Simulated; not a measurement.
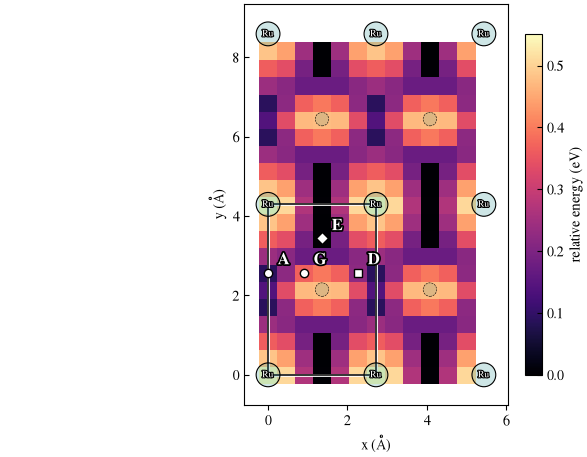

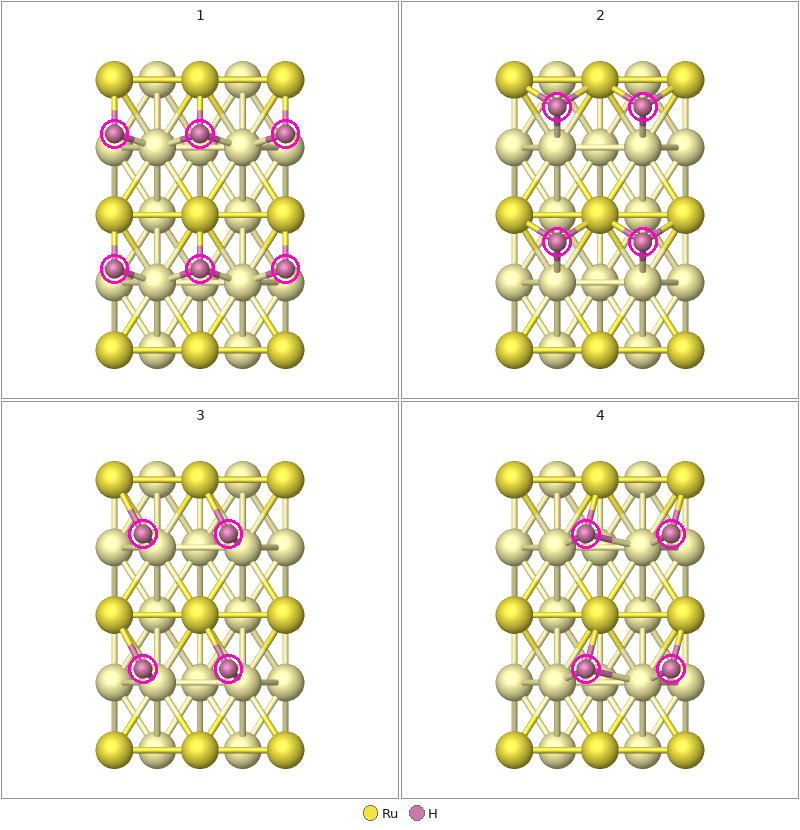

H on a Ru(100) slab cut from the P6_3/mmc phase, its upper half relaxed before the scan (6 atoms of substrate and one adsorbate in a 1 × 1 cell). H is moved over the surface cell; relaxed at each place: the height of the adsorbate's atoms; substrate rigid; the origin of the map has the adsorbate above Ru6. Places are given modulo a cell vector. The map is drawn in real space over the plane of the surface. Grid: 6 × 10 points; 24 points were computed and 36 follow by symmetry. All energies are given in eV relative to the lowest grid point. With one adsorbate in each 1 × 1 cell, its nearest image is 2.7 Å away, so neighbouring adsorbates interact. Computed with DFT PBE, scalar-relativistic, plane waves, PAW. Settings: cutoff 420 eV, k-mesh 10×6×1, gaussian smearing 0.1 eV, no spin polarisation.

The picture shows one coloured cell a grid point, labelled circles for the atoms of the top layer and small ones for the second layer, the outline of one cell of the 2 × 2 shown, lettered points. The numbered pictures are the structures at these points, in random order. Rings mark the moved atoms.

Q: Which structure belongs to which point?

A: A is structure 1: (0/6, 6/10) of the cell vectors [nearest 1 Ru at 1.83 Å], 0.089 eV; D is structure 4: (5/6, 6/10) of the cell vectors [nearest 1 Ru at 1.75 Å], 0.221 eV; E is structure 2: (3/6, 8/10) of the cell vectors [nearest 2 Ru at 1.85 Å], 0.0025 eV; G is structure 3: (2/6, 6/10) of the cell vectors [nearest 1 Ru at 1.69 Å], 0.366 eV.

PAW datasets: the set soft_1.

Cost: the run behind this (7 atoms in its input) took 5.1 min (wall time) on 4 threads of Intel Xeon 6975P-C (Granite Rapids). Command: `dft run input.yaml --threads 4 --pin off --max-ram 12288MiB --backend cpu --events-out ev --progress --plain --runs-dir out`. The host was shared, so the time is rough. The program was a development build.
